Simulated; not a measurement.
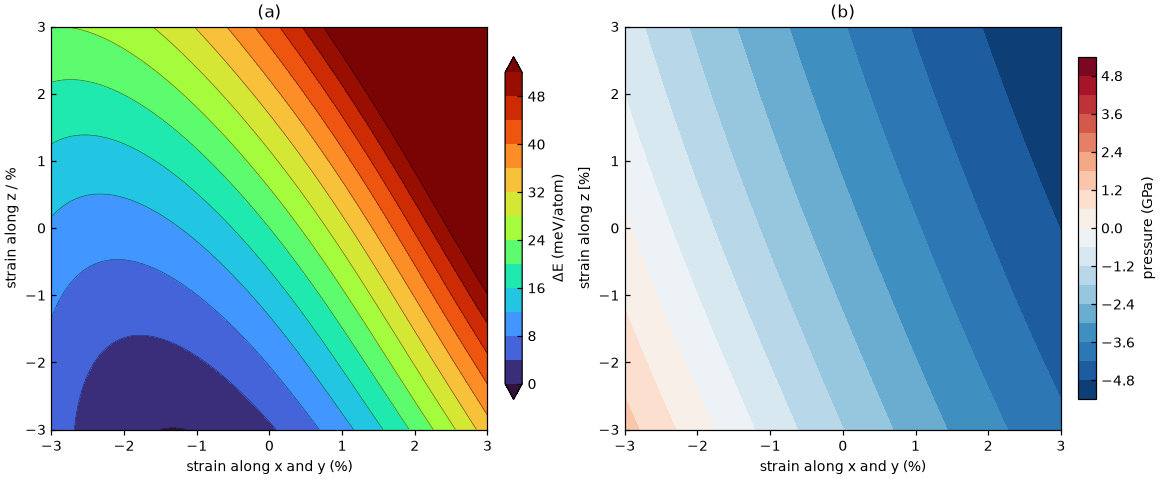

Sn (I4/mmm, No. 139; 1 atom in the cell). The cell is strained homogeneously, by one strain along x and y and another along z, with fractional coordinates fixed (x along [1 0 0], z along [0 0 1] of the conventional cell). Coordinates scanned: (1) strain along x and y; (2) strain along z. The scan uses a 5 × 5 grid. Points are written as (first, second). Energies: meV/atom, counted from the lowest grid point. The reference cell is the one listed in the database, not relaxed at this level. Computed with DFT r2SCAN, scalar-relativistic, plane waves, PAW. Settings: cutoff 500 eV, k-mesh 20×20×20, gaussian smearing 0.15 eV, no spin polarisation.

Panel (a) is the energy and panel (b) the computed pressure on the same grid.

The picture shows filled contours, one colour for all values above the top of the scale. Between grid points the surface is interpolated.

**How does the pressure vary over the map, and what is it at the lowest grid point?**

It runs from −5.4 GPa at (3.0 %, 3.0 %) to 1.4 GPa at (−3.0 %, −3.0 %). At the lowest grid point, (−1.5 %, −3.0 %), it is −0.3 GPa. That point lies on the edge of the scan.
